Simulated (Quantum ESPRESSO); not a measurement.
## Sn: projected density-of-states run (part 2 of 2)

Sn (P-1, 1 atom in the cell); Kohn-Sham DFT of a periodic cell, PW86PBE with D3, spin-orbit coupling, PseudoDojo 0.4 FR PBE stringent, no spin polarisation (Quantum ESPRESSO 7.5); cutoff 1387.78 eV, 4×4×4 k-mesh, cold smearing of 0.2 eV. The structure derives from a Materials Project entry.

Geometry of the input (Å; fractional positions):
```
-1.7437  1.7570  2.3526
1.7549  -1.7730  2.3729
1.7128  1.7429  -2.3647
Sn 0.0000  0.0000  0.0000
```

### Log, continued
```
  -117.0907-117.0907 -78.1491 -78.1491 -70.5813 -70.5813 -70.5752 -70.5752
    -9.7400  -9.7400  -9.7143  -9.7143  -8.7154  -8.7154  -8.6854  -8.6854
    -8.6516  -8.6516   4.9071   4.9071  11.3876  11.3876  12.4241  12.4241
    17.7733  17.7733  20.9769  20.9769  25.2221  25.2221  25.7002  25.7002
    26.5790  26.5790  27.3259  27.3259

          k = 0.4958 0.4935 0.3618 (  3349 PWs)   bands (ev):

  -117.0907-117.0907 -78.1493 -78.1493 -70.5814 -70.5814 -70.5757 -70.5757
    -9.7284  -9.7284  -9.7117  -9.7117  -8.7124  -8.7124  -8.6743  -8.6743
    -8.6402  -8.6402   7.5539   7.5539  10.5894  10.5894  10.9488  10.9488
    12.1716  12.1716  23.5757  23.5757  25.0182  25.0182  25.1833  25.1833
    26.4142  26.4142  33.6387  33.6387

          k =-0.2492-0.2449 0.3611 (  3370 PWs)   bands (ev):

  -117.0907-117.0907 -78.1491 -78.1491 -70.5813 -70.5813 -70.5752 -70.5752
    -9.7404  -9.7404  -9.7142  -9.7142  -8.7160  -8.7160  -8.6853  -8.6853
    -8.6517  -8.6517   4.8943   4.8943  11.3800  11.3800  12.4232  12.4232
    17.7974  17.7974  21.0005  21.0005  25.3278  25.3278  25.6429  25.6429
    26.6664  26.6664  27.3027  27.3027

          k =-0.0008 0.0012 0.3613 (  3365 PWs)   bands (ev):

  -117.0907-117.0907 -78.1489 -78.1489 -70.5811 -70.5811 -70.5748 -70.5748
    -9.7401  -9.7401  -9.7305  -9.7305  -8.7189  -8.7189  -8.6973  -8.6973
    -8.6616  -8.6616   3.3633   3.3633  15.2193  15.2193  15.8483  15.8483
    16.1875  16.1875  19.2843  19.2843  20.2557  20.2557  28.5381  28.5381
    29.3130  29.3130  30.0590  30.0590

          k =-0.4899 0.2390-0.1787 (  3357 PWs)   bands (ev):

  -117.0907-117.0907 -78.1492 -78.1492 -70.5812 -70.5812 -70.5756 -70.5756
    -9.7407  -9.7407  -9.7100  -9.7100  -8.7223  -8.7223  -8.6819  -8.6819
    -8.6337  -8.6337   5.8044   5.8044  10.1244  10.1244  13.0037  13.0037
    15.9060  15.9060  19.2473  19.2473  24.2649  24.2649  26.7851  26.7851
    28.2818  28.2818  29.7825  29.7825

          k =-0.2416 0.4851-0.1785 (  3370 PWs)   bands (ev):

  -117.0907-117.0907 -78.1492 -78.1492 -70.5812 -70.5812 -70.5756 -70.5756
    -9.7411  -9.7411  -9.7103  -9.7103  -8.7225  -8.7225  -8.6818  -8.6818
    -8.6351  -8.6351   5.7450   5.7450  10.1154  10.1154  13.0369  13.0369
    15.9701  15.9701  19.2819  19.2819  24.2953  24.2953  27.0498  27.0498
    28.2961  28.2961  30.0063  30.0063

          k =-0.9866-0.2533-0.1792 (  3358 PWs)   bands (ev):

  -117.0907-117.0907 -78.1493 -78.1493 -70.5817 -70.5817 -70.5753 -70.5753
    -9.7340  -9.7340  -9.7127  -9.7127  -8.7162  -8.7162  -8.6829  -8.6829
    -8.6339  -8.6339   6.0364   6.0364   9.8578   9.8578  13.7155  13.7155
    15.4469  15.4469  18.8162  18.8162  23.2447  23.2447  26.7101  26.7101
    27.4281  27.4281  31.2748  31.2748

          k =-0.7383-0.0071-0.1790 (  3363 PWs)   bands (ev):

  -117.0907-117.0907 -78.1493 -78.1493 -70.5817 -70.5817 -70.5754 -70.5754
    -9.7328  -9.7328  -9.7129  -9.7129  -8.7149  -8.7149  -8.6826  -8.6826
    -8.6345  -8.6345   6.0795   6.0795   9.9550   9.9550  13.6766  13.6766
    15.2547  15.2547  18.6540  18.6540  23.5443  23.5443  26.6030  26.6030
    27.3191  27.3191  31.3544  31.3545

          k =-0.2441 0.2418 0.0014 (  3371 PWs)   bands (ev):

  -117.0908-117.0908 -78.1488 -78.1488 -70.5806 -70.5806 -70.5751 -70.5751
    -9.7520  -9.7520  -9.7253  -9.7253  -8.7340  -8.7340  -8.6940  -8.6940
    -8.6547  -8.6547   3.1990   3.1990  14.9347  14.9347  16.1636  16.1636
    16.6068  16.6068  19.6380  19.6380  19.9737  19.9737  28.9080  28.9080
    29.5769  29.5769  30.2164  30.2164

          k = 0.0042 0.4879 0.0016 (  3369 PWs)   bands (ev):

  -117.0907-117.0907 -78.1491 -78.1491 -70.5813 -70.5813 -70.5752 -70.5752
    -9.7378  -9.7378  -9.7167  -9.7167  -8.7092  -8.7092  -8.6879  -8.6879
    -8.6581  -8.6581   4.7207   4.7207  11.9777  11.9777  12.6620  12.6620
    17.2009  17.2009  20.3008  20.3008  25.2874  25.2874  25.6559  25.6559
    26.3630  26.3630  27.2851  27.2851

          k =-0.7408-0.2505 0.0009 (  3372 PWs)   bands (ev):

  -117.0907-117.0907 -78.1494 -78.1494 -70.5820 -70.5820 -70.5755 -70.5755
    -9.7222  -9.7222  -9.7151  -9.7151  -8.7167  -8.7167  -8.6648  -8.6648
    -8.6373  -8.6373   7.7903   7.7903  10.5543  10.5543  10.9978  10.9978
    12.4873  12.4873  22.4838  22.4838  23.8558  23.8558  24.1742  24.1742
    25.3311  25.3311  34.6204  34.6204

          k =-0.4925-0.0043 0.0011 (  3361 PWs)   bands (ev):

  -117.0907-117.0907 -78.1491 -78.1491 -70.5813 -70.5813 -70.5753 -70.5753
    -9.7370  -9.7370  -9.7161  -9.7161  -8.7076  -8.7076  -8.6885  -8.6885
    -8.6569  -8.6569   4.7906   4.7906  11.9739  11.9739  12.7159  12.7159
    17.0570  17.0570  20.1648  20.1648  25.1124  25.1124  25.4953  25.4953
    26.1855  26.1855  27.1325  27.1325

          k =-0.0034-0.4892-0.3630 (  3376 PWs)   bands (ev):

  -117.0907-117.0907 -78.1491 -78.1491 -70.5814 -70.5814 -70.5751 -70.5751
    -9.7471  -9.7471  -9.7104  -9.7104  -8.7357  -8.7357  -8.6798  -8.6798
    -8.6325  -8.6325   5.6582   5.6582   8.0547   8.0547  17.3522  17.3522
    18.2482  18.2482  21.9067  21.9067  22.5472  22.5472  22.6718  22.6718
    23.3186  23.3186  31.1201  31.1201

          k = 0.2450-0.2430-0.3627 (  3368 PWs)   bands (ev):

  -117.0907-117.0907 -78.1491 -78.1491 -70.5814 -70.5814 -70.5752 -70.5752
    -9.7380  -9.7380  -9.7154  -9.7154  -8.7111  -8.7111  -8.6878  -8.6878
    -8.6532  -8.6532   4.8844   4.8844  11.5910  11.5910  12.5293  12.5293
    17.4229  17.4229  20.7427  20.7427  25.0065  25.0065  25.4173  25.4173
    26.6040  26.6040  27.3549  27.3549

          k =-0.5001-0.9814-0.3635 (  3370 PWs)   bands (ev):

  -117.0907-117.0907 -78.1491 -78.1491 -70.5814 -70.5814 -70.5752 -70.5752
    -9.7468  -9.7468  -9.7097  -9.7097  -8.7357  -8.7357  -8.6788  -8.6788
    -8.6315  -8.6315   5.7266   5.7266   8.0730   8.0730  17.2302  17.2302
    18.1738  18.1738  21.7444  21.7444  22.5097  22.5097  22.5292  22.5292
    23.4045  23.4045  31.5156  31.5156

          k = 0.2424-0.4864-0.1829 (  3365 PWs)   bands (ev):

  -117.0907-117.0907 -78.1492 -78.1492 -70.5813 -70.5813 -70.5755 -70.5755
    -9.7403  -9.7403  -9.7103  -9.7103  -8.7223  -8.7223  -8.6815  -8.6815
    -8.6342  -8.6342   5.8009   5.8009  10.1224  10.1224  13.0067  13.0067
    15.9252  15.9252  19.2338  19.2338  24.2782  24.2782  27.0518  27.0518
    28.0499  28.0499  29.7863  29.7863

          k = 0.4908-0.2402-0.1826 (  3355 PWs)   bands (ev):

  -117.0907-117.0907 -78.1492 -78.1492 -70.5812 -70.5812 -70.5756 -70.5756
    -9.7406  -9.7406  -9.7098  -9.7098  -8.7230  -8.7230  -8.6811  -8.6811
    -8.6325  -8.6325   5.8501   5.8501  10.0967  10.0967  12.9806  12.9806
    15.9257  15.9257  19.2560  19.2560  24.1465  24.1465  26.8224  26.8224
    28.0580  28.0580  29.5178  29.5178

          k =-0.2543-0.9786-0.1834 (  3369 PWs)   bands (ev):

  -117.0907-117.0907 -78.1493 -78.1493 -70.5818 -70.5818 -70.5754 -70.5754
    -9.7323  -9.7323  -9.7129  -9.7129  -8.7151  -8.7151  -8.6822  -8.6822
    -8.6335  -8.6335   6.1219   6.1219   9.9537   9.9537  13.6510  13.6510
    15.2322  15.2322  18.6448  18.6448  23.4867  23.4867  26.4051  26.4051
    27.3453  27.3453  31.1593  31.1593

          k =-0.0059-0.7325-0.1831 (  3372 PWs)   bands (ev):

  -117.0907-117.0907 -78.1493 -78.1493 -70.5818 -70.5818 -70.5753 -70.5753
    -9.7333  -9.7333  -9.7128  -9.7128  -8.7165  -8.7165  -8.6823  -8.6823
    -8.6325  -8.6325   6.0995   6.0995   9.8541   9.8541  13.6773  13.6773
    15.4177  15.4177  18.8007  18.8007  23.1632  23.1632  26.5077  26.5077
    27.3811  27.3811  30.9896  30.9896

          k =-0.4950-0.4947-0.7232 (  3362 PWs)   bands (ev):

  -117.0907-117.0907 -78.1492 -78.1492 -70.5811 -70.5811 -70.5759 -70.5759
    -9.7475  -9.7475  -9.7068  -9.7068  -8.7319  -8.7319  -8.6854  -8.6854
    -8.5973  -8.5973   7.0842   7.0842   8.8171   8.8171  14.4261  14.4261
    14.9183  14.9183  18.0065  18.0065  18.3937  18.3937  32.6458  32.6459
    33.1838  33.1838  34.5434  34.5435

          k =-0.2466-0.2486-0.7229 (  3354 PWs)   bands (ev):

  -117.0907-117.0907 -78.1493 -78.1493 -70.5817 -70.5817 -70.5757 -70.5757
    -9.7266  -9.7266  -9.7118  -9.7118  -8.7154  -8.7154  -8.6693  -8.6693
    -8.6374  -8.6374   7.6803   7.6803  10.5072  10.5072  11.0520  11.0520
    12.4041  12.4041  22.8125  22.8125  24.1486  24.1486  24.6186  24.6186
    25.7210  25.7210  34.0017  34.0017

          k =-0.9917-0.9870-0.7237 (  3370 PWs)   bands (ev):

  -117.0907-117.0907 -78.1494 -78.1494 -70.5822 -70.5822 -70.5755 -70.5755
    -9.7326  -9.7326  -9.7121  -9.7121  -8.7158  -8.7158  -8.6913  -8.6913
    -8.5950  -8.5950   7.7676   7.7676   9.2285   9.2285  13.8061  13.8061
    14.2963  14.2963  17.2949  17.2949  17.9093  17.9093  32.1352  32.1352
    33.0590  33.0590  33.8721  33.8726

     the Fermi energy is    12.4996 ev

!    total energy              =    -443.16789664 Ry
     estimated scf accuracy    <          2.9E-11 Ry
     smearing contrib. (-TS)   =      -0.00065857 Ry
     internal energy E=F+TS    =    -443.16723807 Ry

     The total energy is F=E-TS. E is the sum of the following terms:
     one-electron contribution =    -290.76547852 Ry
     hartree contribution      =     143.38371443 Ry
     xc contribution           =     -54.09054029 Ry
     ewald contribution        =    -241.68098415 Ry
     DFT-D3 Dispersion         =      -0.01394954 Ry

     convergence has been achieved in   7 iterations

     Forces acting on atoms (cartesian axes, Ry/au):

     atom    1 type  1   force =     0.00000000    0.00000000    0.00000000

     Total force =     0.000000     Total SCF correction =     0.000000

     Computing stress (Cartesian axis) and pressure

          total   stress  (Ry/bohr**3)                   (kbar)     P=        6.64
   0.00002298   0.00001746   0.00000870            3.38        2.57        1.28
   0.00001746  -0.00000783  -0.00000811            2.57       -1.15       -1.19
   0.00000870  -0.00000811   0.00012035            1.28       -1.19       17.70

=------------------------------------------------------------------------------=
   JOB DONE.
=------------------------------------------------------------------------------=
```

### File nscf.out
```
This program is part of the open-source Quantum ESPRESSO suite
     for quantum simulation of materials; please cite
         "P. Giannozzi et al., J. Phys.:Condens. Matter 21 395502 (2009);
         "P. Giannozzi et al., J. Phys.:Condens. Matter 29 465901 (2017);
         "P. Giannozzi et al., J. Chem. Phys. 152 154105 (2020);
          URL
     in publications or presentations arising from this work. More details at

     IMPORTANT: XC functional enforced from input :
     Exchange-correlation= PW86PBE
                           (   1   4  21   4   0   0   0)
     Any further DFT definition will be discarded
     Please, verify this is what you really want

     Atomic positions and unit cell read from directory:
     ./tmp/pwscf.save/

     Message from routine setup:
     using ibrav=0 with symmetry is DISCOURAGED, use correct ibrav instead
     [opt_tetra]  Optimized tetrahedron method is used.

     G-vector sticks info
     --------------------
     sticks:   dense  smooth     PW     G-vecs:    dense   smooth      PW
     Sum        1359    1359    453                26955    26955    5137

     Using Slab Decomposition

     bravais-lattice index     =            0
     lattice parameter (alat)  =       6.4535  a.u.
     unit-cell volume          =     193.4965 (a.u.)^3
     number of atoms/cell      =            1
     number of atomic types    =            1
     number of electrons       =        22.00
     number of Kohn-Sham states=           36
     kinetic-energy cutoff     =     102.0000  Ry
     charge density cutoff     =     408.0000  Ry
     Exchange-correlation= PW86PBE
                           (   1   4  21   4   0   0   0)
     Non magnetic calculation with spin-orbit

     celldm(1)=   6.453481  celldm(2)=   0.000000  celldm(3)=   0.000000
     celldm(4)=   0.000000  celldm(5)=   0.000000  celldm(6)=   0.000000

     crystal axes: (cart. coord. in units of alat)
               a(1) = (  -0.510605   0.514495   0.688895 )
               a(2) = (   0.513860  -0.519166   0.694845 )
               a(3) = (   0.501553   0.510363  -0.692442 )

     reciprocal axes: (cart. coord. in units 2 pi/alat)
               b(1) = (  0.006762  0.978316  0.725965 )
               b(2) = (  0.983212  0.011177  0.720404 )
               b(3) = (  0.993352  0.984522  0.000986 )

     PseudoPot. # 1 for Sn read from file:
     Sn.upf
     Pseudo is Norm-conserving + core correction, Zval = 22.0
     Generated using ONCVPSP code by D. R. Hamann
     Using radial grid of 1668 points, 10 beta functions with:
                l(1) =   0
                l(2) =   0
                l(3) =   1
                l(4) =   1
                l(5) =   1
                l(6) =   1
                l(7) =   2
                l(8) =   2
                l(9) =   2
               l(10) =   2

     atomic species   valence    mass     pseudopotential
     Sn               22.00   118.71000     Sn( 1.00)

      2 Sym. Ops., with inversion, found

   Cartesian axes

     site n.     atom                  positions (alat units)
         1        Sn     tau(   1) = (   0.0000000   0.0000000   0.0000000  )

     --------------------------------------------
     DFT-D3 Dispersion Correction (3-body terms):
     --------------------------------------------
       Reference C6 values for interpolation:

         atom   Coordination number   C6
         Sn         0.000          1255.14
         Sn         0.951          1084.09
         Sn         1.950          1010.83
         Sn         2.926           818.29
         Sn         3.912           672.20

       Values used:

         atom   Coordination number  R0_AB[au]  C6      C8
         Sn         5.031            3.957    672.20  84369.11

         Molecular C6 ( Ry / a.u.^6 ) =       672.20

     number of k points=   112 (tetrahedron method)

     Number of k-points >= 100: set verbosity='high' to print them.

     Dense  grid:    26955 G-vectors     FFT dimensions: (  45,  45,  45)

     The potential is recalculated from file :
     ./tmp/pwscf.save/charge-density

     Starting wfcs are   26 randomized atomic wfcs +   10 random wfcs

     Band Structure Calculation
     Davidson diagonalization with overlap

     ethr =  4.55E-11,  avg # of iterations = 25.7

     End of band structure calculation

     Number of k-points >= 100: set verbosity='high' to print the bands.

     the Fermi energy is    12.3903 ev
     (compare with:    12.4996 eV, computed in scf)

=------------------------------------------------------------------------------=
   JOB DONE.
=------------------------------------------------------------------------------=
```

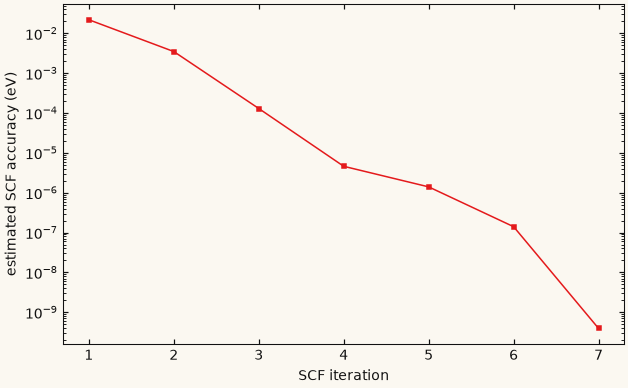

Figure 1. Convergence of the self-consistent field: estimated SCF accuracy against the iteration. The field takes 7 iterations in all.

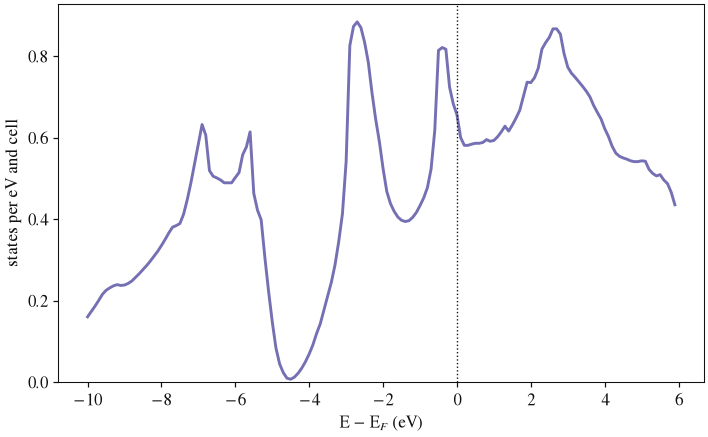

Figure 2. Density of states from the levels on the mesh of the run, whose fine structure reflects that mesh, with energies from the Fermi level of the run. At the top of the window the curve may fall because the computed bands end.

### Key numbers

```csv
quantity,value
outcome,converged
space group (tolerance 0.01 Å),P-1 (2)
electrons treated,22
free energy,−6029.6064 eV
Fermi energy,12.500 eV
gap on the k-point mesh,none (metallic)
pressure,0.66 GPa
largest force (length of the vector),under 0.001 eV/Å
hardware,"1 thread of Arm Neoverse V1, 24 GiB of memory available, shared host"
wall time,6.9 min
peak memory,0.47 GiB
```

### Remarks

The record of the run, not the program, notes: potentials made for another functional. Points of doubt noted for this run: coarse mesh; potentials made for another functional. The k-point mesh is coarse for a cell of this size, so the results may not be converged.
